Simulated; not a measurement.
**C$_{12}$O: single-point calculation (part 3 of 3)**

Continued. System: C$_{12}$O (slab, 13 atoms in the cell). Method: DFT PBE+D3(BJ), scalar-relativistic, plane waves, PAW, PAW set soft_1, spin-polarised; cutoff 420 eV, 6×8×1 k-mesh, Gaussian smearing of 0.05 eV, collinear spins. The structure derives from an entry of the Crystallography Open Database.

Geometry of the input (Å; fractional positions):
```
4.9299  0.0000  0.0000
-1.2325  3.4328  0.0000
0.0000  0.0000  22.2277
C  0.4018  0.6072  0.1800
C  0.9018  0.6072  0.1800
C  0.1626  0.6506  0.2113
C  0.6626  0.6506  0.2113
C  0.1840  0.7362  0.2739
C  0.6840  0.7362  0.2739
C  0.4447  0.7789  0.3044
C  0.9447  0.7789  0.3044
C  0.4675  0.8698  0.3699
C  0.9675  0.8698  0.3699
C  0.2272  0.9085  0.3971
C  0.7272  0.9085  0.3971
O  0.4772  0.9085  0.5231
```

**What the program printed, continued**
```
SCF iter  42: F=—  HF=-3562.960377 eV  |F-HF|=—  |Δ(HF+E_count)|=   1.14e-5  Δρ=6.48e-5 (↑1.73e-5 ↓6.48e-5)  dr2=8.85e-6  dr2_m=4.40e-6  M=2.000 μB ∫|m|=7.196 μB  β_m=0.96  ethr=3.97e-8  p=-0.158 e·Å  D=-7.58e-2 V/Å  ΔV_dip=1.68 eV  dr2_dipole=9.83e-7  V_vac-E_F(+/−)=6.84/5.16 eV  ⟨swp⟩=2.0  Hψ=2992  notcnv=0  defer=409
SCF iter  43: F=—  HF=-3562.960383 eV  |F-HF|=—  |Δ(HF+E_count)|=   6.15e-6  Δρ=5.90e-5 (↑1.54e-5 ↓5.90e-5)  dr2=7.12e-6  dr2_m=3.63e-6  M=2.000 μB ∫|m|=7.196 μB  β_m=0.64  ethr=1.64e-8  p=-0.157 e·Å  D=-7.57e-2 V/Å  ΔV_dip=1.68 eV  dr2_dipole=3.26e-7  V_vac-E_F(+/−)=6.84/5.16 eV  ⟨swp⟩=2.0  Hψ=3070  notcnv=0  defer=409
SCF iter  44: F=—  HF=-3562.960395 eV  |F-HF|=—  |Δ(HF+E_count)|=   1.21e-5  Δρ=4.53e-5 (↑1.10e-5 ↓4.53e-5)  dr2=2.92e-6  dr2_m=2.29e-6  M=2.000 μB ∫|m|=7.195 μB  β_m=0.39  ethr=1.32e-8  p=-0.157 e·Å  D=-7.57e-2 V/Å  ΔV_dip=1.68 eV  dr2_dipole=2.52e-7  V_vac-E_F(+/−)=6.84/5.16 eV  ⟨swp⟩=2.5  Hψ=3184  notcnv=0  defer=409
SCF iter  45: F=—  HF=-3562.960407 eV  |F-HF|=—  |Δ(HF+E_count)|=   1.18e-5  Δρ=3.15e-5 (↑7.24e-6 ↓3.15e-5)  dr2=1.15e-6  dr2_m=1.10e-6  M=2.000 μB ∫|m|=7.195 μB  β_m=0.76  ethr=5.40e-9  p=-0.157 e·Å  D=-7.57e-2 V/Å  ΔV_dip=1.68 eV  dr2_dipole=3.97e-8  V_vac-E_F(+/−)=6.84/5.16 eV  ⟨swp⟩=3.0  Hψ=3708  notcnv=0  defer=409
SCF iter  46: F=—  HF=-3562.960416 eV  |F-HF|=—  |Δ(HF+E_count)|=   9.19e-6  Δρ=1.56e-5 (↑8.29e-6 ↓1.56e-5)  dr2=5.53e-7  dr2_m=3.23e-7  M=2.000 μB ∫|m|=7.195 μB  β_m=0.88  ethr=2.13e-9  p=-0.157 e·Å  D=-7.57e-2 V/Å  ΔV_dip=1.68 eV  dr2_dipole=5.75e-9  V_vac-E_F(+/−)=6.84/5.16 eV  ⟨swp⟩=3.5  Hψ=4450  notcnv=0  defer=409
SCF iter  47: F=—  HF=-3562.960417 eV  |F-HF|=—  |Δ(HF+E_count)|=   6.64e-7  Δρ=6.60e-6 (↑2.96e-6 ↓6.60e-6)  dr2=3.53e-7  dr2_m=3.72e-8  M=2.000 μB ∫|m|=7.195 μB  β_m=0.80  ethr=1.02e-9  p=-0.157 e·Å  D=-7.56e-2 V/Å  ΔV_dip=1.68 eV  dr2_dipole=5.28e-9  V_vac-E_F(+/−)=6.84/5.16 eV  ⟨swp⟩=2.0  Hψ=3102  notcnv=0  defer=409
SCF iter  48: F=-3562.960417 eV  HF=-3562.960417 eV  |F-HF|=8.87e-9  |Δ(HF+E_count)|=   7.73e-9  Δρ=3.16e-6 (↑3.16e-6 ↓2.50e-6)  dr2=6.40e-8  dr2_m=1.77e-8  M=2.000 μB ∫|m|=7.195 μB  ethr=1.85e-10  p=-0.157 e·Å  D=-7.57e-2 V/Å  ΔV_dip=1.68 eV  dr2_dipole=9.45e-9  V_vac-E_F(+/−)=6.84/5.16 eV  ⟨swp⟩=27.1  Hψ=22947  notcnv=0
SCF 1 converged in 48 iterations: F = -3562.960417 eV  dr2 = 6.40e-8
  greatest PAW one-centre occupation: 0.893 electrons in one spin orbital (limit 2), on the O atom at site 12 (counted from 0), in its partial waves of l = 0
```

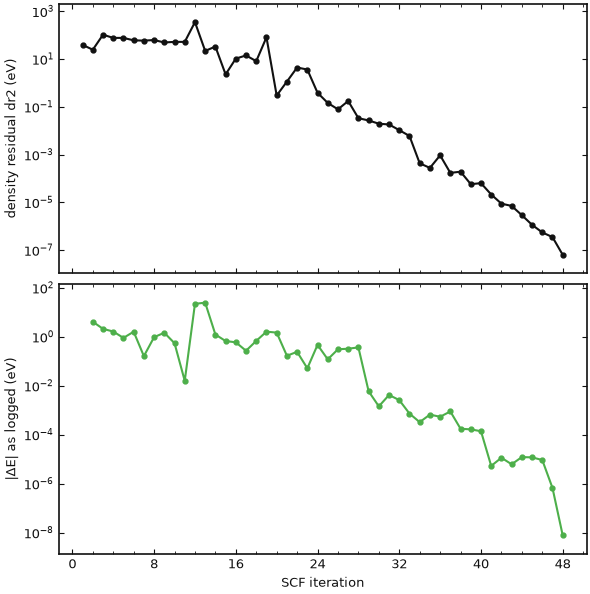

Convergence of the self-consistent field: density residual dr2 and size of the energy change against the SCF iteration. The residual falls unevenly and jumps up by a factor of two or more 8 times on the way down.

```
WARN: The output density's exchange-correlation potential varies sharply where the density is thin. Do not read a vacuum level from v_tot or v_xc, or from such a field of the output density. On a cell that repeats whose density bears no net charge and no dipole along the vacuum's axis use v_es (v_loc + v_h of the components); under efield.dipole_correction with no amplitude use v_es + v_field, which holds any external_charges[].barrier, or the levels of the report's work_function block, which leave it out; under a non-zero efield.amplitude the vacuum is tilted and has no level; on a cell that repeats and bears such a dipole with no correction it is tilted too, and efield.dipole_correction with no amplitude gives each side of its ramp a level where efield: is served; in a cell that repeats whose density bears a net charge (total_charge, or a fill off its count) it is curved and has none; of a slab under crystal.periodic whose density bears no net charge use v_es, which has a level on each side, short of where the two are joined; of another it falls or rises all the way out and has none; of a slab beside external_charges read slab_vacuum_level instead, which it has where they leave it neutral. The grid or the basis barely resolves most such structure, and the values can differ between equally converged runs; as a rule a tighter scf.convergence.dr2_threshold does not remove it. Where the density itself ripples (under the LDA too) a higher basis.ecutwfc lessens it. The files hold the spikes' plane waves up to the density's cutoff. Files: v_tot_of_output_density and the like, and their columns of v_z.tsv (output.write_potential); v_xc_of_output_density and the like, and their columns of v_comp_z.tsv (output.write_potential_components). Measured: with its Gaussian average of σ = 0.25 Å subtracted twice, the exchange-correlation potential is over 0.1 eV at 1335 of the grid points where the equally averaged density (valence and model cores) is under 1e-3 e/Å³, and 2.72 eV at the most among them, at an averaged density of 9.6e-4 e/Å³. The input density's (outcome.potential() and, of a run that writes arrays, v_tot and v_xc) is over 0.1 eV, so measured, at 1015 points of its own thin density, 2.72 eV at the most. See output.write_potential in the manual, Limitations
SCF converged after 48 iterations
Magnetization: 2.0000 μB (28.0000 up, 26.0000 down)
Absolute magnetization: 7.2007 μB (∫|ρ↑−ρ↓|, with the PAW one-centre terms)
Spin contamination: 2.2613 ħ² per cell (⟨S²⟩ above its minimum at these occupations)
Per-site moments (μB) at R_I (Å): [(0.4378266415287711, 0.5870470482879424), (0.43800917060648736, 0.5870470482879422), (-0.015253069183073372, 0.5870470482382338), (-0.015245983828100256, 0.5870470482382338), (0.06607454491327958, 0.5834366247196804), (0.06614052095704792, 0.5834366247196803), (-0.07835500088137984, 0.5834366247196803), (-0.07886030884118149, 0.5834366247196804), (0.024553853255662558, 0.5690668534550319), (0.024581847832763414, 0.5690668534550317), (-0.38956073039183475, 0.5690668534550319), (-0.38911738932404255, 0.5690668534550317), (1.8038795047247433, 1.261940169567368)]
Free energy (F): -3562.960417 eV
Harris-Foulkes:  -3562.960417 eV  (|F-HF|=8.87e-9)
Internal energy: -3562.960417 eV  (E = F + TS)
E sigma→0 (E₀):  -3562.960417 eV
Fermi energy:    -2.191179 eV
Dipole field:    D = -0.075747 V/Å  (p = -0.157464 e·Å, saw-weighted, corrected)
Work function:   Φ+ = 6.8411 eV   Φ− = 5.1574 eV
Levels:          The Fermi level and band energies are counted from a zero that moves with the ramp; work functions are not
--- Per-component energies (eV) ---
  E_band       = -566.161065
  E_kinetic    = 1201.936941
  E_local      = -26235.518181  (includes V_loc(G=0)·N_el)
  E_nonlocal   = 338.037934
  E_hartree    = 12518.808420
  E_xc         = -624.481062
  E_vxc        = -770.556036  (∫ρ·V_xc dr)
  E_paw        = -1361.227167  (= ΣΔE_a)
  E_vpaw       = -134.418509  (= ΣTr[D̂ρ^β])
  E_aug_tail   = 0.000893  (compensation charges beyond the density's cutoff)
  E_efield     = 0.005964  (sawtooth field / dipole correction)
  E_vefield    = -3.273641  (∫n·V_field dr)
  E_ewald      = 10600.940790
  E_disp       = -1.464948  (pairwise vdW)
  E_smearing   = -0.000000  (= −TS)
  E_closure    = 0.000000  (closes the sum)
  Σ components = -3562.960417   (vs F -3562.960417, Δ=0.00e0)
--- Forces (eV/Å), atoms counted from 1 ---
  atom   1  C     -0.00016389     0.53046212     2.61398069
  atom   2  C      0.00013220     0.53052211     2.61249015
  atom   3  C     -0.00167397    -0.75690464    -3.61108287
  atom   4  C      0.00166457    -0.75687007    -3.61069485
  atom   5  C      0.00063403     0.25728051     1.11776579
  atom   6  C      0.00071509     0.25604708     1.11703883
  atom   7  C      0.00021018     0.11431758     0.47008090
  atom   8  C     -0.00130648     0.09637310     0.44285324
  atom   9  C     -0.00289884    -0.07408196    -0.26330734
  atom  10  C      0.00701529    -0.05936836    -0.14069028
  atom  11  C      0.15634029    -0.06684306    -0.11146943
  atom  12  C     -0.16471511    -0.08339929    -0.10510631
  atom  13  O      0.00404610     0.01242255    -0.53208214
  max |Σ_I F_I| component: 2.24e-4 eV/Å
--- Band table (eV; the first three rows and the last of 52) ---
  k-point 0 ↑: bands = ["-21.2001", "-20.3075", "-19.5695", "-17.2658", "-16.9689", "-16.7923", "-15.3535", "-15.0597", "-13.4745", "-13.2961", "-12.8456", "-9.7429", "-9.3216", "-8.7481", "-8.2714", "-8.0735", "-7.2638", "-6.6461", "-5.9680", "-5.9197", "-5.9093", "-4.9647", "-4.8604", "-4.6637", "-4.2881", "-4.1455", "-3.9192", "-2.5088", "-1.5291", "-1.2528", "-1.1767", "-0.0424", "0.4362", "1.7167", "2.5577", "3.1037", "3.7828", "4.1616", "4.5806", "5.2003", "5.6976"]
  k-point 1 ↑: bands = ["-21.1622", "-20.3022", "-19.5372", "-17.2415", "-16.9886", "-16.7714", "-15.3607", "-15.0500", "-13.4827", "-13.2880", "-12.8314", "-9.7432", "-9.3221", "-8.7395", "-8.4062", "-8.2784", "-7.2692", "-6.9059", "-5.9610", "-5.9340", "-5.9148", "-5.1133", "-4.8905", "-4.8045", "-4.1726", "-4.1089", "-3.9600", "-2.4851", "-1.5298", "-1.2032", "-1.1113", "-0.0283", "0.5143", "1.6514", "2.7506", "3.6646", "3.9902", "4.3501", "4.9517", "5.2065", "5.6457"]
  k-point 2 ↑: bands = ["-21.0676", "-20.2893", "-19.4576", "-17.1826", "-17.0051", "-16.7538", "-15.3675", "-15.0407", "-13.4902", "-13.2806", "-12.7982", "-9.7435", "-9.3226", "-9.1040", "-8.7052", "-8.2953", "-7.4813", "-7.2821", "-5.9800", "-5.9391", "-5.9245", "-5.4891", "-4.9770", "-4.8350", "-4.1179", "-4.0577", "-4.0187", "-2.4531", "-1.5312", "-1.1629", "-0.9694", "0.0118", "0.5736", "1.4009", "3.2779", "4.4355", "4.7078", "5.1019", "5.2912", "5.5625", "5.9419"]
  k-point 25 ↓: bands = ["-19.9153", "-19.9076", "-18.4052", "-18.3964", "-16.9595", "-16.0991", "-16.0890", "-12.4799", "-12.4787", "-11.3223", "-11.3202", "-10.6945", "-10.6906", "-8.9785", "-8.9764", "-8.4071", "-8.4043", "-8.3617", "-8.3587", "-6.7228", "-6.7159", "-4.4743", "-4.4733", "-3.8764", "-3.8397", "-2.9873", "-1.9264", "-1.8413", "-1.4086", "-1.4069", "0.6105", "0.6195", "3.2317", "3.2442", "5.3084", "5.3172", "6.1810", "6.1814", "6.8020", "7.0372", "7.1740"]
--- Löwdin populations: 13 sites ---
  site symbol       q [e]    m [muB]
     0      C      3.9231     1.2352
     1      C      3.9229     1.2356
     2      C      3.9899    -0.1409
     3      C      3.9899    -0.1409
     4      C      3.9691     0.1633
     5      C      3.9690     0.1635
     6      C      3.9577    -0.1979
     7      C      3.9574    -0.1991
     8      C      3.9857     0.1483
     9      C      3.9879     0.1481
    10      C      3.8727    -1.1418
    11      C      3.8736    -1.1418
    12      O      6.0848     1.8698
  spilling = 0.009563 (of n_electrons = 54.000000)
```

**File populations.tsv**
```
# site	symbol	l	j	q_up	q_dn
# orbitals = lowdin
# n_electrons = 54.000000
# spilling = 0.009563
0	C	0_2S	-	0.636502	0.438520
0	C	1_2P	-	1.942645	0.905414
1	C	0_2S	-	0.636514	0.438529
1	C	1_2P	-	1.942777	0.905117
2	C	0_2S	-	0.444869	0.459392
2	C	1_2P	-	1.479618	1.606007
3	C	0_2S	-	0.444868	0.459394
3	C	1_2P	-	1.479626	1.606004
4	C	0_2S	-	0.458671	0.440812
4	C	1_2P	-	1.607539	1.462074
5	C	0_2S	-	0.458676	0.440822
5	C	1_2P	-	1.607564	1.461954
6	C	0_2S	-	0.447094	0.470245
6	C	1_2P	-	1.432820	1.607541
7	C	0_2S	-	0.446973	0.470425
7	C	1_2P	-	1.432188	1.607787
8	C	0_2S	-	0.454955	0.438426
8	C	1_2P	-	1.612065	1.480284
9	C	0_2S	-	0.454950	0.438274
9	C	1_2P	-	1.613065	1.481605
10	C	0_2S	-	0.429903	0.593215
10	C	1_2P	-	0.935519	1.914019
11	C	0_2S	-	0.430043	0.593152
11	C	1_2P	-	0.935838	1.914531
12	O	0_2S	-	0.997937	0.998591
12	O	1_2P	-	2.979349	1.108875
```

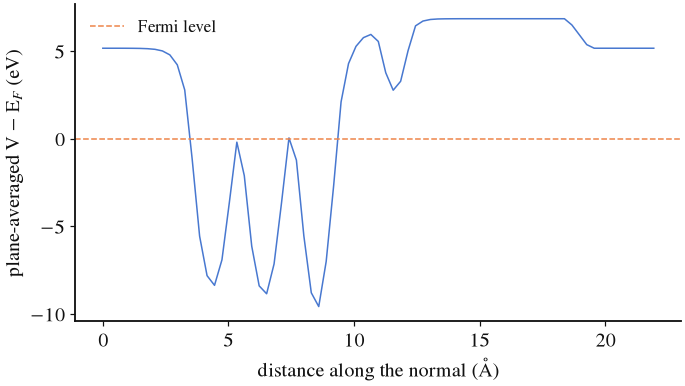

Plane average of the electrostatic potential energy of an electron across the cell, from the Fermi level. The vacuum level lies 6.84 eV above the Fermi level on the upper side and 5.16 eV on the lower.

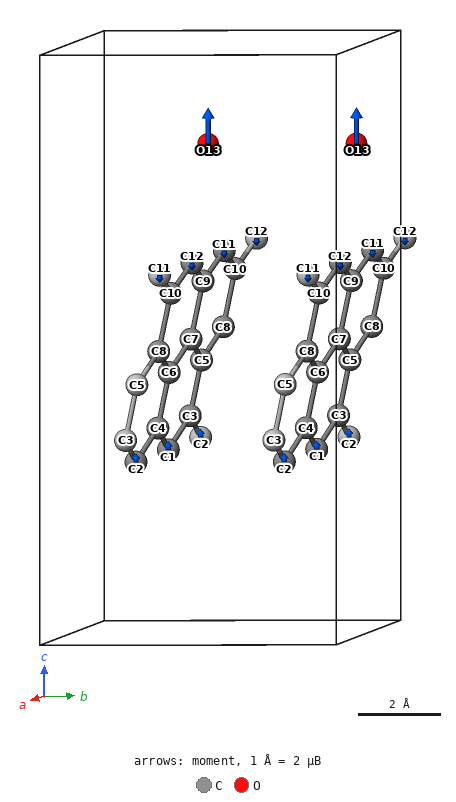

Magnetic moments of the sites as blue arrows (ball-and-stick view of the 1 × 2 repeat of the cell, with the vacuum cut short, seen slightly off an axis; neighbours outside the cell are drawn fainter; atoms are numbered from 1 in the order of the input); small moments hardly show. The run is collinear, so the axis drawn is arbitrary. Site moments: O13 (1.80 μB); C1, C2 (0.44 μB); C11, C12 (−0.39 μB); C7, C8 (−0.08 μB); C5, C6 (0.07 μB). They are counted near the atoms and needn't add up to the moment of the cell.

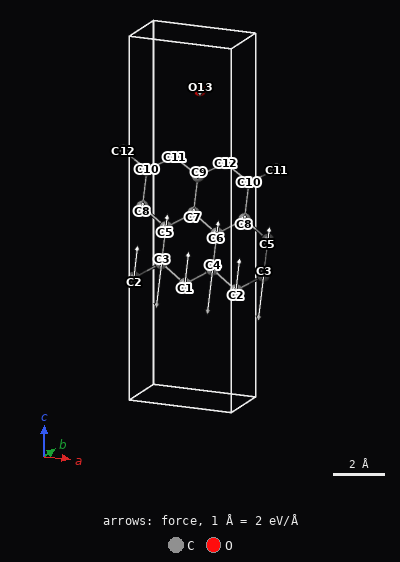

Forces on the atoms as white arrows (ball-and-stick view of the cell of the calculation, with the vacuum cut short, seen slightly off an axis; neighbours outside the cell are drawn fainter; atoms are numbered from 1 in the order of the input); the smallest are left out. The largest act on C3, C4 (3.69 eV/Å); C1, C2 (2.67 eV/Å); C5, C6 (1.15 eV/Å). The geometry is not a stationary point of this energy.

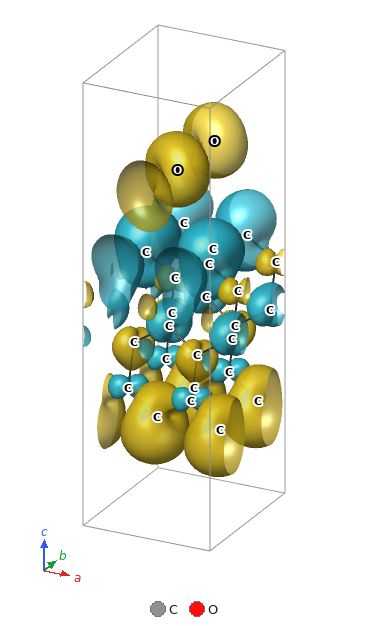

Isosurfaces of the spin density at +0.04 (yellow) and −0.04 e/Å³ (cyan), seen slightly off an axis. Sticks mark near contacts. The largest spin moments sit on O: +1.8 μB in one cell of 13 atoms: a single local moment. The cell of the calculation (13 atoms) carries 2.0 μB net. The fields are those of the smooth PAW valence density.

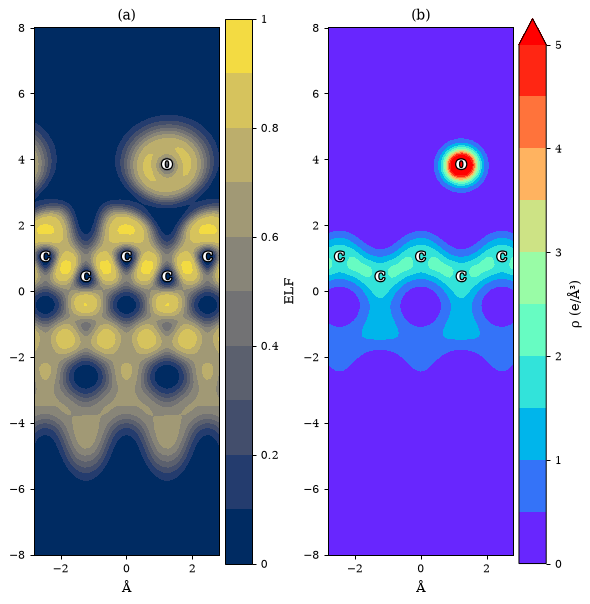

(a) ELF; (b) valence charge density (pseudo) on the (010) plane of the calculation cell, a cut from vacuum to vacuum. Atoms in the plane: C and O. C–C (1.38 Å): the density is about 2.2 e/Å³ at the midpoint, a local maximum along the line; the ELF peaks at about 0.95 between the atoms, as expected for localised, shared-pair bonding. The density dies away to nearly zero in the vacuum.

**Summary**

- outcome: converged
- electrons treated: 54
- free energy: −3562.9604 eV
- vacuum level above the Fermi level, top face: 6.84 eV
- vacuum level above the Fermi level, bottom face: 5.16 eV
- Fermi energy: −2.191 eV
- gap on the k-point mesh: 0.43 eV
- net moment of the cell: 2.00 μB
- integrated absolute moment: 7.20 μB
- work function (upper face): 6.84 eV
- largest force (length of the vector): 3.690 eV/Å
- hardware: 2 threads of Intel Xeon (Sapphire Rapids), 32 GiB of memory available, shared host
- wall time: 99 s (CPU time 3.2 min)
- peak memory: 0.96 GiB

**Remarks**

Warnings of the run: the exchange-correlation potential is rough where the density is thin.
